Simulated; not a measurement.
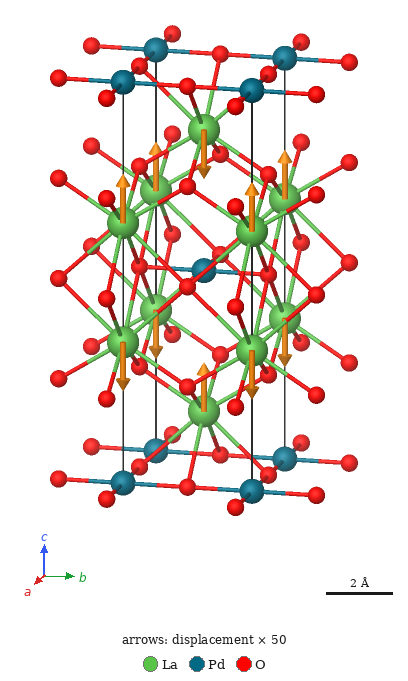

A relaxation of solid La2PdO4 (set up in I4/mmm) (coarse preliminary run). The starting structure is drawn; orange arrows show the displacements (the part carried along by the change of the cell is left out), magnified 50 times.

Style: ball-and-stick. Shown: the conventional cell (2 times the calculation's cell), slightly off an axis. Lengths and directions refer to the drawn axes.

Theory: DFT PBE, scalar-relativistic, plane waves, PAW. Set-up: plane-wave cutoff 420 eV; k-point mesh 8 × 8 × 8; occupations gaussian; smearing width 0.1 eV; collinear spin; cell and atoms relaxed; force threshold 0.05 eV/Å; at most 80 steps.

> What did the optimiser do to the structure, and how much energy did it gain?

The energy falls by 3.2 meV per atom in 2 accepted moves (4 points after the start). Largest force component: 0.63 eV/Å at the start, 0.016 eV/Å at the end. The pressure goes from 0.74 to 0.19 GPa. The line search rejected the trial step at point 1 of the run. At 1 point the geometry stayed and the basis and grid were re-selected for the new cell (energy shift of 0.4 meV per atom at most each time). The largest moves relative to the cell, 0.031 Å, are those of La atoms. O and Pd stay in place. The drawn cell changes as follows: a = b 4.068 → 4.085 Å (+0.4 %), c 12.662 → 12.668 Å (0.0 %); the volume changes by +0.8 %. Near-neighbour distances that change, for instance: La–O 2.774 → 2.802 Å, La–Pd 3.440 → 3.468 Å, La–O 2.403 → 2.394 Å, O–Pd 2.034 → 2.042 Å. The space group stays I4/mmm (No. 139). The program noted that the starting moments weren't kept.

Cost: the PBE cell relaxation behind this (7 atoms in its input) took 53 s (wall time) on 8 threads of Arm Neoverse V1, with a peak memory of 0.86 GiB. Launch command: `dft run input.yaml --threads 8 --pin off --max-ram 14336MiB --backend cpu --events-out ev --progress --plain --runs-dir out`. The host was shared, so the time is rough. The program was a development build.
